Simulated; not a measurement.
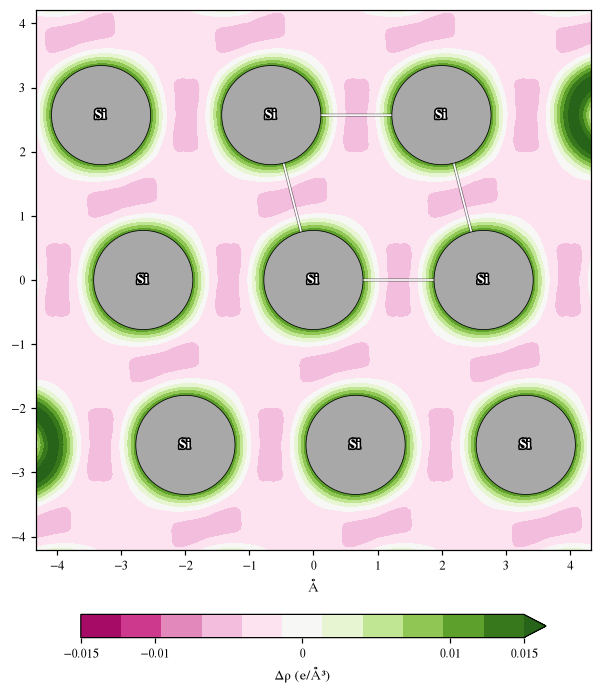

Si. Difference of the valence pseudo-densities of two functionals at the same geometry, on the (010) plane of the calculation cell: LDA less RPBE.

Space group I4/mmm; a cell that goes back to a database of computed crystals (as listed there, or changed since), not necessarily the ambient phase.

Both computed with an electronic-structure code (plane waves, PAW), on the same k-point mesh. Grey discs cover the atomic cores.

Where does the change of functional move the electrons?

Against RPBE, LDA gives less density in the space between the atoms (−0.003 e/Å³ on average) and a change of −0.005 e/Å³ at the midpoint of Si–Si.

Wall-clock times: LDA band structure, 1.1 s; RPBE band structure, 1.1 s. They ran on 2 threads of Arm Neoverse V2. Each time covers all that its run computed. The hosts were shared with other jobs. The program was a development build.
